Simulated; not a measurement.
**Geometry relaxation, with input and output: Zr₃SnS₁₂**

Zr₃SnS₁₂ (Cm, 16 atoms in the cell), computed with DFT r2SCAN, scalar-relativistic, plane waves, PAW.

The structure derives from a Materials Project entry. The run did not end well. It belongs to a series of runs on one base structure; here: 1 of 4 Zr sites taken by Sn, cell and atoms relaxed.

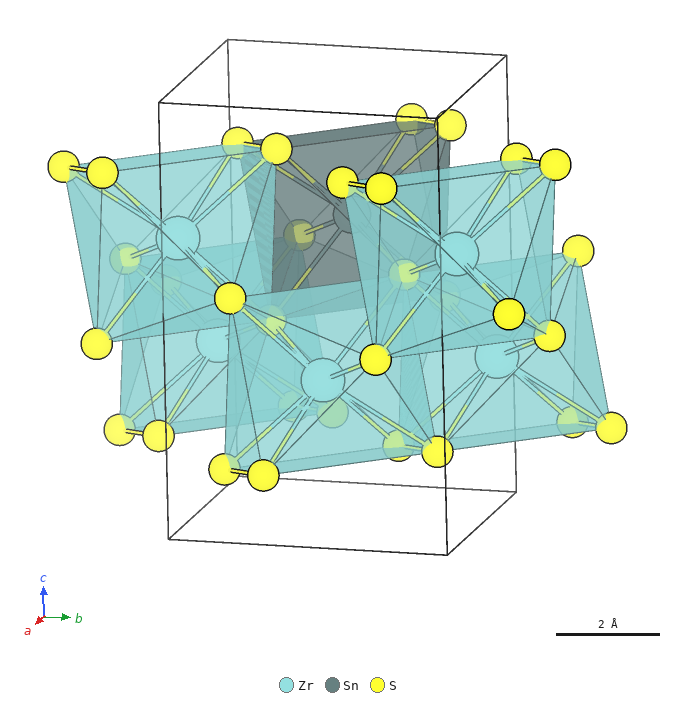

The input geometry (polyhedral view of the cell of the calculation, seen slightly off an axis; polyhedra are completed across the faces of the cell).

### Input file
```yaml
crystal:
  lattice:
    - [-5.6016514413, 3.6377865383, -0.0531641413]
    - [-5.6016514413, -3.6377865383, -0.0531641413]
    - [-1.2230551503, 0.0, 8.7821189839]
  atoms:
    - { symbol: Zr, position: [0.7440632261, 0.9940632261, 0.6524874012] }
    - { symbol: Sn, position: [0.2440632261, 0.4940632261, 0.6524874012] }
    - { symbol: Zr, position: [0.2559367739, 0.0059367739, 0.3475125988] }
    - { symbol: Zr, position: [0.7559367739, 0.5059367739, 0.3475125988] }
    - { symbol: S, position: [0.4427061003, 0.6927061003, 0.1590338903] }
    - { symbol: S, position: [0.9427061003, 0.1927061003, 0.1590338903] }
    - { symbol: S, position: [0.5572938997, 0.3072938997, 0.8409661097] }
    - { symbol: S, position: [0.0572938997, 0.8072938997, 0.8409661097] }
    - { symbol: S, position: [0.5114663336, 0.2614663336, 0.441063622] }
    - { symbol: S, position: [0.0114663336, 0.7614663336, 0.441063622] }
    - { symbol: S, position: [0.4885336664, 0.7385336664, 0.558936378] }
    - { symbol: S, position: [0.9885336664, 0.2385336664, 0.558936378] }
    - { symbol: S, position: [0.3712679512, 0.1212679512, 0.8211500496] }
    - { symbol: S, position: [0.8712679512, 0.6212679512, 0.8211500496] }
    - { symbol: S, position: [0.6287320488, 0.8787320488, 0.1788499504] }
    - { symbol: S, position: [0.1287320488, 0.3787320488, 0.1788499504] }
basis:
  ecutwfc: 500
kpoints:
  mp_grid: { grid: [6, 6, 4] }
hamiltonian:
  xc: r2scan
scf:
  occupations: { method: gaussian, width: 0.1 }
output:
  forces: true
  stress: true
  eigenvalues: true
relax:
  adjacent_minimum: "off"
  f_tol: 0.015
  max_steps: 60
  cell: { stress_tol: 0.15 }
```

Machine: 2 threads of Arm Neoverse V2, 24 GiB of memory available, shared host.

Launch command:
```bash
dft run input.yaml --threads 2 --pin off --max-ram 5120MiB --backend cpu --events-out ev --progress --plain --runs-dir out
```

### The program's output
```
Engine: dft, aarch64-unknown-linux-gnu
Pseudopotentials: kind: paw
Pseudopotential: Zr, paw, valence charge 12, recommended cutoff 500 eV (meta_gga), Zr.paw
Pseudopotential: Sn, paw, valence charge 14, recommended cutoff 500 eV (meta_gga), Sn.paw
Pseudopotential: S, paw, valence charge 6, recommended cutoff 500 eV (meta_gga), S.paw
Functional definition: r2SCAN
  parameter k0 = 0.174
  parameter k1 = 0.065
  parameter a1 = 4.9479
  exchange = r2scan_x(k0 = k0, k1 = k1, a1 = a1)
  correlation = r2scan_c
Crystal: 16 atoms, lattice volume = 358.390 Å³
Basis set: ecut = 500 eV, 9093 PW (Γ), exchange–correlation on 200×200×288 points (64 copies of the dense FFT grid, shifted against one another)
Bands: 77, of which v1, the nominal top of the filled ones, is band 61 counted from 1 (60 counted from 0)
Symmetry: 2 space group operations
Space group: Cm (ITA 8), of the structure as read, at distance tolerance 7.1e-5 Å
k-points: 47 of 144 (time reversal used)
Non-local potential: Zr, projectors of the file, l = 0: 3, l = 1: 2, l = 2: 2, l = 3: 2
Non-local potential: Sn, projectors of the file, l = 0: 2, l = 1: 2, l = 2: 2, l = 3: 2
Non-local potential: S, projectors of the file, l = 0: 2, l = 1: 2, l = 2: 2
PAW form: soft (Blöchl's): semilocal exchange-correlation on the pseudo side does not see the compensation charge
PAW frozen core: Zr, regenerated for the run's functional (the file was generated under x = pbe(κ = 0.804, μ = 0.2195149727645171), c = pbe(β = 0.06672455060314922))
PAW frozen core: Sn, regenerated for the run's functional (the file was generated under x = pbe(κ = 0.804, μ = 0.2195149727645171), c = pbe(β = 0.06672455060314922))
PAW frozen core: S, regenerated for the run's functional (the file was generated under x = pbe(κ = 0.804, μ = 0.2195149727645171), c = pbe(β = 0.06672455060314922))
PAW one-centre angular grid: Zr, 590 points (default); XC on 160 Gauss nodes
PAW one-centre angular grid: Sn, 590 points (default); XC on 249 of its mesh's 2787 points in the sphere
PAW one-centre angular grid: S, 302 points (default); XC on 160 Gauss nodes
Initial density: superposition of atomic densities (neutral atoms: chi_scale 0, normalization atom), corrected by the library's trained network
Initial wavefunctions: pseudopotential atomic-orbital guess
Functional: x = r2scan, c = r2scan; τ floored in thin density (d = 2e-4 eV/Å³)
SCF iter   1: F=—  HF=-29509.437203 eV  |F-HF|=—  |Δ(HF+E_count)|=         —  Δρ=9.57e-3  dr2=4.49e-1  dr2_τ=1.77e-1  ethr=1.77e-3  ⟨swp⟩=6.0  Hψ=14504  notcnv=0  defer=3
preconditioner: auto → LDOS  [insulator: Δε(μ)=0.098 eV  Ē_g=8.869 eV  σ=0.100 eV  W_gap=0.51  n_scr=76 (ndim 8)  ℏωp=18.4 eV  f_vac=0.017  D(μ)=1.07/eV (n_scr^D=2)  ε∞_Penn≈5.3  β→1.0]
SCF iter   2: F=—  HF=-29509.900658 eV  |F-HF|=—  |Δ(HF+E_count)|=   4.63e-1  Δρ=1.06e-2  dr2=1.55e0  dr2_τ=5.45e-2  ethr=3.68e-4  ⟨swp⟩=3.0  Hψ=7670  notcnv=0  defer=413  recentre
SCF iter   3: F=—  HF=-29509.656852 eV  |F-HF|=—  |Δ(HF+E_count)|=   2.44e-1  Δρ=5.05e-3  dr2=2.11e-1  dr2_τ=3.72e-3  ethr=3.68e-4  ⟨swp⟩=3.5  Hψ=7748  notcnv=0  defer=405
SCF iter   4: F=—  HF=-29509.625485 eV  |F-HF|=—  |Δ(HF+E_count)|=   3.14e-2  Δρ=1.03e-3  dr2=7.21e-3  dr2_τ=5.42e-4  ethr=1.73e-4  ⟨swp⟩=2.3  Hψ=5514  notcnv=0  defer=414
SCF iter   5: F=—  HF=-29509.624498 eV  |F-HF|=—  |Δ(HF+E_count)|=   9.87e-4  Δρ=3.52e-4  dr2=5.99e-4  dr2_τ=4.37e-5  ethr=5.91e-6  ⟨swp⟩=2.0  Hψ=4998  notcnv=0  defer=412
SCF iter   6: F=—  HF=-29509.624498 eV  |F-HF|=—  |Δ(HF+E_count)|=   4.04e-7  Δρ=1.59e-4  dr2=1.09e-4  dr2_τ=5.82e-6  ethr=4.91e-7  ⟨swp⟩=2.0  Hψ=4805  notcnv=0  defer=412
SCF iter   7: F=—  HF=-29509.624502 eV  |F-HF|=—  |Δ(HF+E_count)|=   3.56e-6  Δρ=6.28e-5  dr2=1.53e-5  dr2_τ=9.33e-7  ethr=8.90e-8  ⟨swp⟩=2.0  Hψ=5081  notcnv=0  defer=412
SCF iter   8: F=—  HF=-29509.624515 eV  |F-HF|=—  |Δ(HF+E_count)|=   1.37e-5  Δρ=2.27e-5  dr2=1.52e-6  dr2_τ=1.19e-7  ethr=1.26e-8  ⟨swp⟩=2.0  Hψ=5691  notcnv=0  defer=418
SCF iter   9: F=—  HF=-29509.624516 eV  |F-HF|=—  |Δ(HF+E_count)|=   8.21e-7  Δρ=7.06e-6  dr2=1.20e-7  dr2_τ=1.30e-8  ethr=1.24e-9  ⟨swp⟩=2.0  Hψ=5618  notcnv=0  defer=417
SCF iter  10: F=-29509.624516 eV  HF=-29509.624516 eV  |F-HF|=8.81e-9  |Δ(HF+E_count)|=   1.10e-7  Δρ=2.20e-6  dr2=2.75e-8  dr2_τ=2.13e-9  ethr=8.20e-11  ⟨swp⟩=10.3  Hψ=16083  notcnv=0
SCF 1 converged in 10 iterations: F = -29509.624516 eV  dr2 = 2.75e-8
  greatest PAW one-centre occupation: 0.993 electrons in one spin orbital (limit 2), on the Sn atom at site 1 (counted from 0), in its partial waves of l = 2
relax step   1: F+E_penalty+E_count = -29509.62451614 eV  Δ(F+E_penalty+E_count) = +0.000e0 eV  max|allowed force component| = 8.915e-1 eV/Å  Δτ_max = 0.0000 Å  P = -1.599 GPa  Ω = 358.390 Å³  (10 SCF iters, dr2 threshold 1.00e-7 eV, accepted)
Crystal: 16 atoms, lattice volume = 345.854 Å³
Basis set: ecut = 500 eV, 8789 PW (Γ), exchange–correlation on 200×200×288 points (64 copies of the dense FFT grid, shifted against one another)
Initial density: handed on by an earlier stage of this run
Initial wavefunctions: those handed on with the density
iter 1 solved again at ethr=2.90e-4 eV; its pass at ethr=3.10e-3 eV (dr2=3.53e-1 eV) is discarded
SCF iter   1: F=—  HF=-29509.693420 eV  |F-HF|=—  |Δ(HF+E_count)|=         —  Δρ=8.13e-3  dr2=3.55e-1  dr2_τ=8.95e-1  ethr=2.90e-4  ⟨swp⟩=2.2  Hψ=21028  notcnv=0
preconditioner: auto → LDOS  [metal: Δε(μ)=0.011 eV  Ē_g=8.929 eV  σ=0.100 eV  W_gap=0.06  n_scr=76 (ndim 8)  ℏωp=18.7 eV  f_vac=0.013  D(μ)=2.73/eV (n_scr^D=8)  β→1.0]
SCF iter   2: F=—  HF=-29510.178236 eV  |F-HF|=—  |Δ(HF+E_count)|=   4.85e-1  Δρ=8.64e-3  dr2=9.41e-1  dr2_τ=3.11e-2  ethr=2.90e-4  ⟨swp⟩=4.0  Hψ=8281  notcnv=0  defer=12  recentre
SCF iter   3: F=—  HF=-29509.987104 eV  |F-HF|=—  |Δ(HF+E_count)|=   1.91e-1  Δρ=3.30e-3  dr2=8.49e-2  dr2_τ=1.88e-3  ethr=2.90e-4  ⟨swp⟩=3.1  Hψ=7477  notcnv=0  defer=286
SCF iter   4: F=—  HF=-29509.976402 eV  |F-HF|=—  |Δ(HF+E_count)|=   1.07e-2  Δρ=8.94e-4  dr2=3.55e-3  dr2_τ=2.10e-4  ethr=6.96e-5  ⟨swp⟩=2.0  Hψ=4897  notcnv=0  defer=287
SCF iter   5: F=—  HF=-29509.976555 eV  |F-HF|=—  |Δ(HF+E_count)|=   1.53e-4  Δρ=2.54e-4  dr2=4.20e-4  dr2_τ=2.45e-5  ethr=2.91e-6  ⟨swp⟩=2.0  Hψ=4704  notcnv=0  defer=287
SCF iter   6: F=—  HF=-29509.976536 eV  |F-HF|=—  |Δ(HF+E_count)|=   1.90e-5  Δρ=1.06e-4  dr2=5.72e-5  dr2_τ=2.31e-6  ethr=3.44e-7  ⟨swp⟩=2.0  Hψ=5705  notcnv=0  defer=297
SCF iter   7: F=—  HF=-29509.976539 eV  |F-HF|=—  |Δ(HF+E_count)|=   3.36e-6  Δρ=4.82e-5  dr2=1.25e-5  dr2_τ=4.18e-7  ethr=4.69e-8  ⟨swp⟩=2.0  Hψ=4642  notcnv=0  defer=297
SCF iter   8: F=—  HF=-29509.976539 eV  |F-HF|=—  |Δ(HF+E_count)|=   2.11e-7  Δρ=2.37e-5  dr2=2.99e-6  dr2_τ=5.90e-8  ethr=1.03e-8  ⟨swp⟩=2.0  Hψ=4726  notcnv=0  defer=297
```

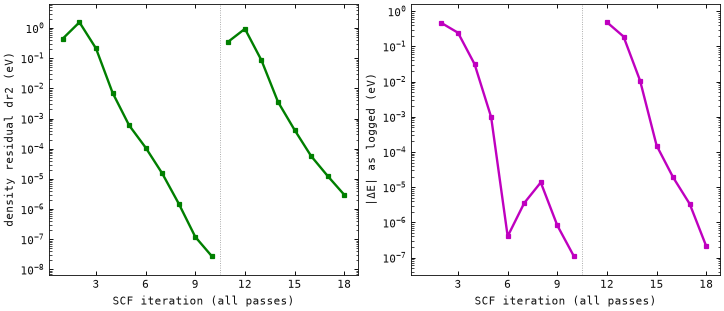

Convergence of the self-consistent field: density residual dr2 and size of the energy change against the SCF iteration. Dotted lines part the SCF passes that the log prints in full.

### What the run reported

| quantity | value |
| --- | --- |
| outcome | stopped at the time limit |
| space group (tolerance 0.01 Å) | Cm (8) |
| wall time | 4.8 min (CPU time 9.6 min) |
| peak memory | 2 GiB |

### What went wrong

The run was cut off by its time limit, so the output is incomplete.
